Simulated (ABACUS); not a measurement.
Band-structure run of InP (part 2 of 2)

Continued. System: InP (4 atoms in the cell). Method: Kohn-Sham DFT of a periodic cell, rSCAN, SG15 ONCV 1.2 PBE, no spin polarisation (ABACUS 3.10.1); cutoff 1115.67 eV, fermi-dirac of 0.05 eV. The structure derives from a Materials Project entry. It belongs to a series of runs on one base structure; here: bands on the converged density.

Geometry of the input (Å; fractional positions):
```
4.1681  0.0000  0.0000
-2.0841  3.6097  0.0000
0.0000  0.0000  6.8400
In 0.3333  0.6667  0.0002
In 0.6667  0.3333  0.5002
P  0.3333  0.6667  0.3748
P  0.6667  0.3333  0.8748
```

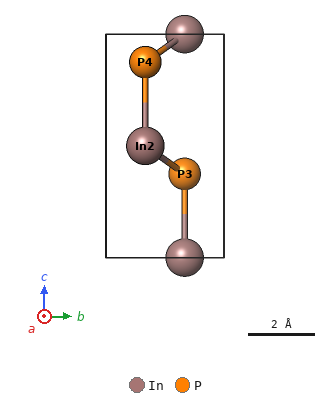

*The structure (ball-and-stick view of the cell of the calculation, along the a axis; atoms are numbered from 1 in the order of the input).*

## Log, continued
```
 k(9/93) Iter steps (avg)=23 threshold=1e-07
 k(10/93) Iter steps (avg)=24 threshold=1e-07
 k(11/93) Iter steps (avg)=26 threshold=1e-07
 k(12/93) Iter steps (avg)=26 threshold=1e-07
 k(13/93) Iter steps (avg)=26 threshold=1e-07
 k(14/93) Iter steps (avg)=28 threshold=1e-07
 k(15/93) Iter steps (avg)=27 threshold=1e-07
 k(16/93) Iter steps (avg)=24 threshold=1e-07
 k(17/93) Iter steps (avg)=25 threshold=1e-07
 k(18/93) Iter steps (avg)=25 threshold=1e-07
 k(19/93) Iter steps (avg)=28 threshold=1e-07
 k(20/93) Iter steps (avg)=28 threshold=1e-07
 k(21/93) Iter steps (avg)=29 threshold=1e-07
 k(22/93) Iter steps (avg)=23 threshold=1e-07
 k(23/93) Iter steps (avg)=23 threshold=1e-07
 k(24/93) Iter steps (avg)=23 threshold=1e-07
[... levels at 24 k points of this process ...]

 Density error is 0.00000000000
                          Error Threshold = 1.00000000000e-07
----------------------------------------------------------
     Energy           Rydberg                 eV
----------------------------------------------------------
 E_KohnSham     -234.1305196535      -3185.5091429884
 E_KS(sigma->0) -234.1305162664      -3185.5090969042
 E_Harris       -234.1305196535      -3185.5091429884
 E_band         -7.3935936262        -100.5950020133
 E_one_elec     -84.0248747987       -1143.2170709991
 E_Hartree      61.1346847362        831.7800578460
 E_xc           -33.2934196098       -452.9802125980
 E_Ewald        -177.9469032069      -2421.0918250687
 E_entropy(-TS) -0.0000067743        -0.0000921685
 E_descf        0.0000000000         0.0000000000
 E_exx          0.0000000000         0.0000000000
 E_Fermi        0.5518834492         7.5087595409
----------------------------------------------------------

 charge density convergence is achieved
 final etot is -3185.5091430 eV
 EFERMI = 7.5087595409 eV

 STATE ENERGY(eV) AND OCCUPATIONS    NSPIN == 1
 1/24 kpoint (Cartesian) = 0.0000 0.0000 0.0000 (8677 pws)
       1       -7.16784      0.0215054
       2       -6.99990      0.0215054
       3       -6.99035      0.0215054
       4       -6.99035      0.0215054
       5       -6.96381      0.0215054
       6       -6.96381      0.0215054
       7       -6.83988      0.0215054
       8       -6.83988      0.0215054
       9       -6.80388      0.0215054
      10       -6.80388      0.0215054
      11       -4.91141      0.0215054
      12       -3.11451      0.0215054
      13        1.14517      0.0215054
      14        6.05591      0.0215054
      15        6.05591      0.0215054
      16        7.02602      0.0215040
      17        7.13835      0.0214923
      18        7.13835      0.0214923
      19        7.80598    5.62013e-05
      20        8.39247    4.53672e-10
      21        11.2649    5.09959e-35
      22        11.2649    5.09959e-35
      23        11.5708    1.12280e-37
      24        12.8773    5.03725e-49
      25        12.8773    5.03723e-49
      26        15.2243    2.07274e-69
      27        15.4071    5.34871e-71
      28        15.4507    2.23822e-71

 2/24 kpoint (Cartesian) = 0.011996 0.0069258 0.0000 (8707 pws)
       1       -7.16941      0.0215054
       2       -6.99932      0.0215054
       3       -6.99471      0.0215054
       4       -6.98890      0.0215054
       5       -6.96215      0.0215054
       6       -6.96200      0.0215054
       7       -6.84050      0.0215054
       8       -6.83982      0.0215054
       9       -6.80488      0.0215054
      10       -6.80349      0.0215054
      11       -4.88353      0.0215054
      12       -3.09513      0.0215054
      13        1.15813      0.0215054
      14        5.83650      0.0215054
      15        6.00863      0.0215054
      16        6.73757      0.0215054
      17        7.00225      0.0215045
      18        7.10897      0.0214981
      19        8.15410    5.33565e-08
      20        8.59657    7.65422e-12
      21        11.1950    2.06166e-34
      22        11.3182    1.75502e-35
      23        11.6278    3.58978e-38
      24        12.8422    1.01598e-48
      25        12.9615    9.35051e-50
      26        15.0621    5.30653e-68
      27        15.2224    2.15323e-69
      28        15.3963    6.64650e-71

 3/24 kpoint (Cartesian) = 0.023992 0.013852 0.0000 (8719 pws)
       1       -7.17399      0.0215054
       2       -7.01081      0.0215054
       3       -6.99385      0.0215054
       4       -6.98477      0.0215054
       5       -6.95729      0.0215054
       6       -6.95675      0.0215054
       7       -6.84228      0.0215054
       8       -6.83948      0.0215054
       9       -6.80776      0.0215054
      10       -6.80235      0.0215054
      11       -4.80100      0.0215054
      12       -3.03813      0.0215054
      13        1.19435      0.0215054
      14        5.34030      0.0215054
      15        5.87889      0.0215054
      16        6.10753      0.0215054
      17        6.91385      0.0215052
      18        7.02367      0.0215041
      19        8.63548    3.51553e-12
      20        9.02652    1.41068e-15
      21        11.0633    2.87453e-33
      22        11.4666    9.02033e-37
      23        11.7718    2.01464e-39
      24        12.7841    3.24442e-48
      25        13.2035    7.38294e-52
      26        14.5880    6.96786e-64
      27        15.0322    9.65193e-68
      28        15.2853    6.11970e-70

 4/24 kpoint (Cartesian) = 0.035988 0.020777 0.0000 (8715 pws)
       1       -7.18118      0.0215054
       2       -7.03234      0.0215054
       3       -6.98823      0.0215054
       4       -6.97864      0.0215054
       5       -6.94953      0.0215054
       6       -6.94868      0.0215054
       7       -6.84502      0.0215054
       8       -6.83848      0.0215054
       9       -6.81215      0.0215054
      10       -6.80058      0.0215054
      11       -4.66693      0.0215054
      12       -2.94706      0.0215054
      13        1.24510      0.0215054
      14        4.76740      0.0215054
      15        5.44484      0.0215054
      16        5.69477      0.0215054
      17        6.76627      0.0215054
      18        6.89270      0.0215053
      19        9.04069    1.06266e-15
      20        9.39801    8.37063e-19
      21        11.0481    3.89129e-33
      22        11.6754    1.38607e-38
      23        11.8891    1.93065e-40
      24        12.8623    6.79728e-49
      25        13.5774    4.17522e-55
      26        14.1165    8.68483e-60
      27        14.8366    4.83075e-66
      28        15.2128    2.60514e-69

 5/24 kpoint (Cartesian) = 0.047983 0.027703 0.0000 (8716 pws)
       1       -7.19026      0.0215054
       2       -7.05828      0.0215054
       3       -6.98144      0.0215054
       4       -6.97151      0.0215054
       5       -6.93949      0.0215054
       6       -6.93871      0.0215054
       7       -6.84843      0.0215054
       8       -6.83636      0.0215054
       9       -6.81748      0.0215054
      10       -6.79829      0.0215054
      11       -4.48613      0.0215054
      12       -2.82869      0.0215054
      13        1.29326      0.0215054
      14        4.22045      0.0215054
      15        4.78552      0.0215054
      16        5.48626      0.0215054
      17        6.55999      0.0215054
      18        6.73339      0.0215054
      19        9.32979    3.27550e-18
      20        9.54499    4.42649e-20
      21        11.2651    5.07926e-35
      22        11.8729    2.66613e-40
      23        11.8917    1.83002e-40
      24        13.2094    6.56131e-52
      25        13.8047    4.43650e-57
      26        14.0516    3.17568e-59
      27        14.6553    1.81202e-64
      28        15.2601    1.01167e-69

 6/24 kpoint (Cartesian) = 0.059979 0.034629 0.0000 (8710 pws)
       1       -7.20024      0.0215054
       2       -7.08567      0.0215054
       3       -6.97433      0.0215054
       4       -6.96450      0.0215054
       5       -6.92821      0.0215054
       6       -6.92795      0.0215054
       7       -6.85219      0.0215054
       8       -6.83281      0.0215054
       9       -6.82308      0.0215054
      10       -6.79560      0.0215054
      11       -4.26508      0.0215054
      12       -2.69441      0.0215054
      13        1.31178      0.0215054
      14        3.75977      0.0215054
      15        4.15744      0.0215054
      16        5.27796      0.0215054
      17        6.30298      0.0215054
      18        6.56536      0.0215054
      19        9.40933    6.67395e-19
      20        9.62636    8.69556e-21
      21        11.4996    4.65725e-37
      22        11.8590    3.52180e-40
      23        12.0628    5.98379e-42
      24        13.5861    3.51370e-55
      25        13.9338    3.35345e-58
      26        14.5027    3.83501e-63
      27        14.5956    5.97857e-64
      28        15.4838    1.15369e-71

[... levels at 18 further k points ...]

 --------------------------------------------
 !FINAL_ETOT_IS -3185.509142988426 eV
 --------------------------------------------

 Output bands in file: OUT.InP/BANDS_1.dat
```

## Standard output
```
ABACUS v3.10.1

               Atomic-orbital Based Ab-initio Computation at UStc

 dft_functional readin is: MGGA_X_RSCAN+MGGA_C_RSCAN
 dft_functional in pseudopot file is: PBE
 Please make sure this is what you need
 dft_functional readin is: MGGA_X_RSCAN+MGGA_C_RSCAN
 dft_functional in pseudopot file is: PBE
 Please make sure this is what you need

%%%%%%%%%%%%%%%%%%%%%%%%%%%%%%%%%%%%%%%%%%%%%%%%%%%%%%%%%%%%%%%%%%%%%%%%%%%%%%%%%%%%%%%%%%%%%%%%%%%%%%%%%
 Warning: the number of valence electrons in pseudopotential > 3 for In: [Kr] 4d10 5s2 5p1
 Pseudopotentials with additional electrons can yield (more) accurate outcomes, but may be less efficient.
 If you're confident that your chosen pseudopotential is appropriate, you can safely ignore this warning.
%%%%%%%%%%%%%%%%%%%%%%%%%%%%%%%%%%%%%%%%%%%%%%%%%%%%%%%%%%%%%%%%%%%%%%%%%%%%%%%%%%%%%%%%%%%%%%%%%%%%%%%%%

 UNIFORM GRID DIM        : 45 * 45 * 75
 UNIFORM GRID DIM(BIG)   : 45 * 45 * 75
func,idMGGA_X_RSCAN 493
func,idMGGA_C_RSCAN 494
 ---------------------------------------------------------
 ---------------------------------------------------------
 SPIN    KPOINTS         PROCESSORS  THREADS
 1       93              4           4
 ---------------------------------------------------------
 Use plane wave basis
 ---------------------------------------------------------
 ELEMENT NATOM       XC
 In      2
 P       2
 ---------------------------------------------------------
 Initial plane wave basis and FFT box
 ---------------------------------------------------------
 -------------------------------------------
 NONSELF-CONSISTENT :
 -------------------------------------------
 START CHARGE      : file
 ITER       ETOT/eV          EDIFF/eV         DRHO         DKIN
 DA1     -3.18550914e+03   0.00000000e+00   0.0000e+00   0.0000e+00
```
